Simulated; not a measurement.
Input file:

```
crystal:
  lattice:
    - [1.2556695594, 0.7249611581, 10.3359979285]
    - [-1.2556695594, 0.7249611581, 10.3359979285]
    - [0.0, -1.4499223163, 10.3359979285]
  atoms:
    - { symbol: C, position: [0.0125376101, 0.0281082686, 0.0338075252] }
    - { symbol: C, position: [0.9629020075, 0.978472666, 0.9841719226] }
    - { symbol: C, position: [0.1148056224, 0.1070588846, 0.1042233817] }
    - { symbol: C, position: [0.8974136966, 0.8896669588, 0.8868314559] }
    - { symbol: C, position: [0.1716924164, 0.1547984786, 0.1486148682] }
    - { symbol: C, position: [0.854955241, 0.8380613032, 0.8318776928] }
    - { symbol: C, position: [0.3642158026, 0.3777034543, 0.3826402774] }
    - { symbol: C, position: [0.6145094464, 0.6279970981, 0.6329339212] }
    - { symbol: C, position: [0.4288166357, 0.4243990012, 0.4227820347] }
    - { symbol: C, position: [0.5781515213, 0.5737338868, 0.5721169203] }
basis:
  ecutwfc: 500
kpoints:
  mp_grid: { grid: [12, 12, 12] }
hamiltonian:
  xc: r2scan
scf:
  occupations: { method: gaussian, width: 0.05 }
output:
  forces: true
  stress: true
  eigenvalues: true
  write_density: true
  write_potential: true
  elf: true
  volumetric_format: npy
```

Command:

```sh
dft run input.yaml --threads 2 --pin off --max-ram 5120MiB --backend cpu --events-out ev --progress --plain --runs-dir out
```

Below, planes, directions and counts refer to the conventional cell (a = 2.51 Å, b = 2.51 Å, c = 10.44 Å, α = 83.09°, β = 83.09°, γ = 60.00°).

Space group P1.

Theory: DFT r2SCAN, scalar-relativistic, plane waves, PAW.

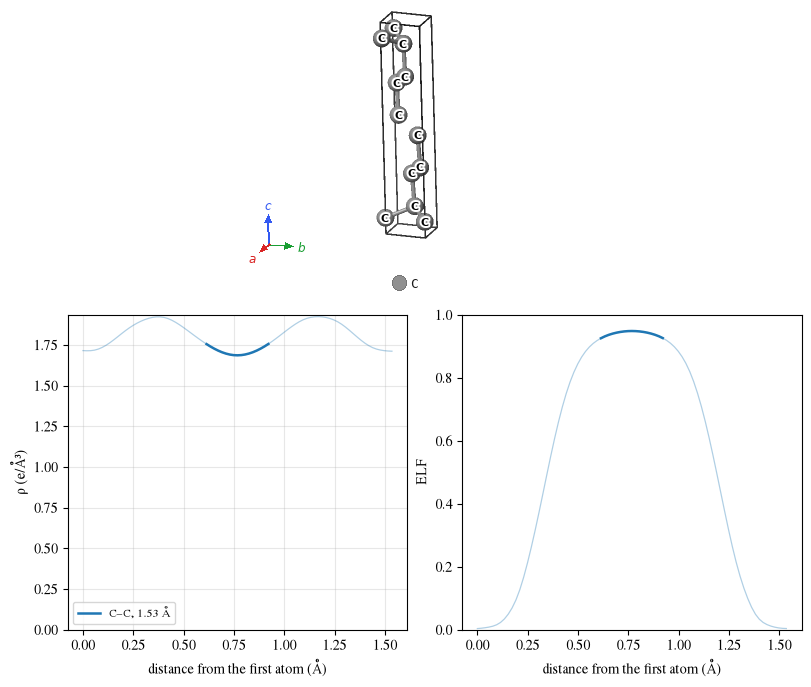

C. Valence electron density and ELF along straight lines between neighbouring atoms. Thin, pale parts lie inside the atomic spheres. The structure is drawn too.

The density is the valence pseudo-density of a PAW calculation; it isn't the true density close to the nuclei.

> What kind of bonding do the profiles show?

C–C (1.53 Å): ρ at the midpoint is about 1.7 e/Å³; the ELF peaks at about 0.95 between the atoms; a shared electron pair.

Timing: the r2SCAN single point behind this (10 atoms in its input) needed 67 s on 2 threads of AMD EPYC 9R45 (Zen 5), with a peak memory of 1.7 GiB. The host was shared, and the program was a development build.
